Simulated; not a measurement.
A series of calculations on Mo

### Relaxation

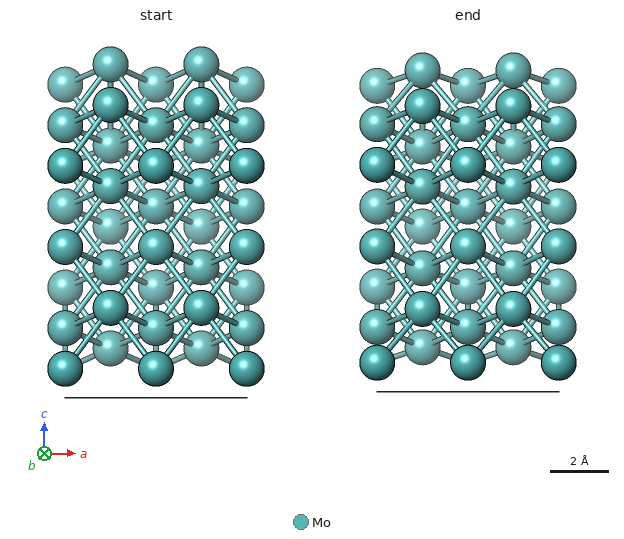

The structure of a slab of composition Mo (cut from the Im-3m phase) before (left) and after (right) a relaxation, at one scale.

A ball-and-stick model of the 2 × 1 repeat of the cell, outlined in the plane, without the vacuum (origin shifted), seen along the b axis.

Case: (2 1 0) slab, atoms relaxed. The slab is the (2 1 0) face of Mo.

Level of theory: DFT PBEsol, scalar-relativistic, plane waves, PAW.

The input:
```yaml
crystal:
  lattice:
    - [3.1293068543, 0.0, 0.0]
    - [0.0, 6.9973428486, 0.0]
    - [0.0, 0.0, 25.496014273]
  atoms:
    - { symbol: Mo, position: [0.5, 0.7, 0.2941636257] }
    - { symbol: Mo, position: [0.0, 0.4, 0.3216084756] }
    - { symbol: Mo, position: [0.5, 0.1, 0.3490533255] }
    - { symbol: Mo, position: [0.0, 0.8, 0.3764981754] }
    - { symbol: Mo, position: [0.5, 0.5, 0.4039430253] }
    - { symbol: Mo, position: [0.0, 0.2, 0.4313878752] }
    - { symbol: Mo, position: [0.5, 0.9, 0.4588327251] }
    - { symbol: Mo, position: [0.0, 0.6, 0.486277575] }
    - { symbol: Mo, position: [0.5, 0.3, 0.513722425] }
    - { symbol: Mo, position: [0.0, 0.0, 0.5411672749] }
    - { symbol: Mo, position: [0.5, 0.7, 0.5686121248] }
    - { symbol: Mo, position: [0.0, 0.4, 0.5960569747] }
    - { symbol: Mo, position: [0.5, 0.1, 0.6235018246] }
    - { symbol: Mo, position: [0.0, 0.8, 0.6509466745] }
    - { symbol: Mo, position: [0.5, 0.5, 0.6783915244] }
    - { symbol: Mo, position: [0.0, 0.2, 0.7058363743] }
basis:
  ecutwfc: 420
kpoints:
  mp_grid: { grid: [11, 5, 1] }
hamiltonian:
  xc: pbesol
scf:
  occupations: { method: gaussian, width: 0.1 }
output:
  forces: true
  eigenvalues: true
  write_density: true
  write_potential: true
  elf: true
  volumetric_format: npy
relax:
  adjacent_minimum: "off"
  f_tol: 0.02
  max_steps: 60
efield:
  axis: 3
  dipole_correction: true
  ramp_width: 0.04
```

Command:
```bash
dft run input.yaml --threads 4 --pin off --max-ram 10240MiB --backend cpu --events-out ev --progress --plain --runs-dir out
```

Summarise the run.

The largest moves relative to the structure's centre, 0.25 Å, are those of Mo1 and Mo16. Mo16 goes at 32° to the normal (−c side). The cell stays as it was. Near-neighbour distances that change, for instance: Mo12–Mo16 3.129 → 2.923 Å, Mo15–Mo16 2.710 → 2.535 Å, Mo13–Mo16 2.710 → 2.570 Å, Mo11–Mo14 2.710 → 2.636 Å. Bond angles that change, for instance: Mo2–Mo1–Mo4 109.5° → 118.3°, Mo2–Mo1–Mo2 70.5° → 76.2°, Mo4–Mo1–Mo4 70.5° → 75.0°. The energy falls by 0.701 eV per cell of the calculation in 5 accepted moves (6 points after the start). The largest force component goes from 2 to 0.0086 eV/Å. The line search rejected the trial step at point 3 of the run, counted from 0. Cost: 6.7 min on 4 threads of Arm Neoverse V2, on a shared host, peak memory 2.2 GiB.

### Relaxation

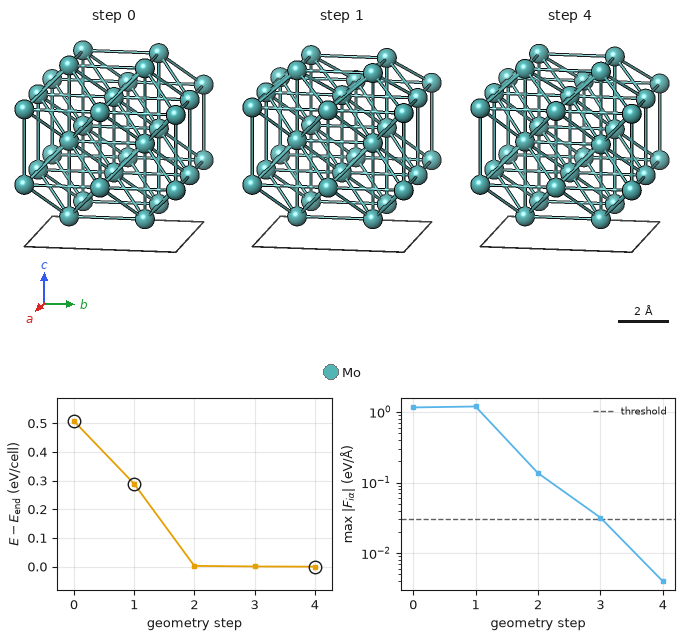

Frames of a constrained relaxation of a slab of composition Mo (cut from the Im-3m phase), marked on the history of the run. The picture is a ball-and-stick view of the cell of the calculation, outlined in the plane, without the vacuum, seen slightly off an axis.

Case: clean slab, lower planes held. The slab is the (1 0 0) face of Mo. 8 atoms are held fixed.

All numbers below come from DFT PBE+D3(BJ), scalar-relativistic, plane waves, PAW. Settings: plane-wave cutoff 420 eV; k-point mesh 3 × 3 × 1; occupations gaussian; smearing width 0.1 eV; no spin polarisation; dipole correction; atoms relaxed in a fixed cell; force threshold 0.03 eV/Å; at most 70 steps.

What happens along the run?

The largest moves, 0.14 Å, are those of Mo atoms. The lattice vectors keep their values. Some distances before and after: Mo–Mo 3.130 → 3.018 Å, Mo–Mo 2.711 → 2.607 Å, Mo–Mo 3.130 → 3.178 Å, Mo–Mo 2.711 → 2.756 Å. The energy falls by 0.508 eV per cell of the calculation in 4 geometry steps. The largest force component left free by the constraints goes from 1.2 to 0.004 eV/Å. From step 0 to 1: Mo atoms move most (0.20 Å), energy −0.219 eV per cell of the calculation. From step 1 to 4: Mo atoms move most (0.06 Å), energy −0.289 eV per cell of the calculation.

```
step  E − E(0), meV/atom  largest force component, eV/Å
   0                0.00                         1.1562
   1              -10.94                         1.1927
   2              -25.26                         0.1361
   3              -25.36                         0.0319
   4              -25.40                         0.0040
```

### A change

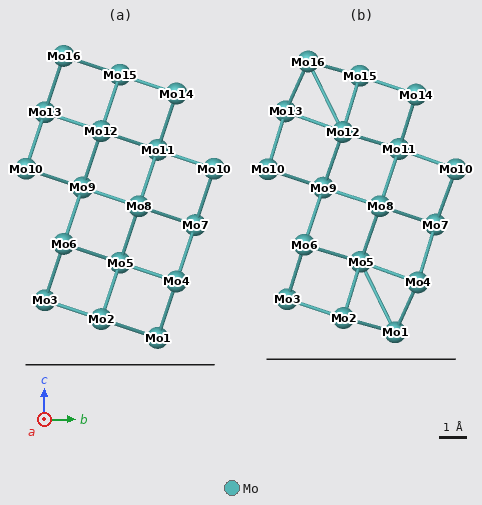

Left: a (2 1 0) slab of Mo as cut from the relaxed bulk. Right: the same structure after one change, at the same scale. The picture is a ball-and-stick view of the 2 × 1 repeat of the cell, outlined in the plane, without the vacuum, seen along the a axis.

Level of theory: DFT PBEsol, scalar-relativistic, plane waves, PAW. Set-up: plane-wave cutoff 420 eV; occupations gaussian; smearing width 0.1 eV; no spin polarisation. The k-mesh is chosen for each cell (11×5×48, 11×5×1).

The atoms of the slab are relaxed at the bulk's in-plane cell.

Question: What does the change do?

Answer: The surface energy (mean of the two faces) falls from 3.75 to 3.49 J/m². The top spacing, between the Mo and Mo planes, goes from 0.70 to 0.53 Å (−24.1 %), the bottom one (Mo to Mo) from 0.70 to 0.53 Å (−24.1 %). The lattice vectors keep their values. The largest moves relative to the structure's centre, 0.25 Å, are those of Mo1 and Mo16. Mo16 goes at 32° to the normal (−c side). Some distances before and after: Mo–Mo 3.129 → 2.923 Å, Mo–Mo 2.710 → 2.535 to 2.754 Å.
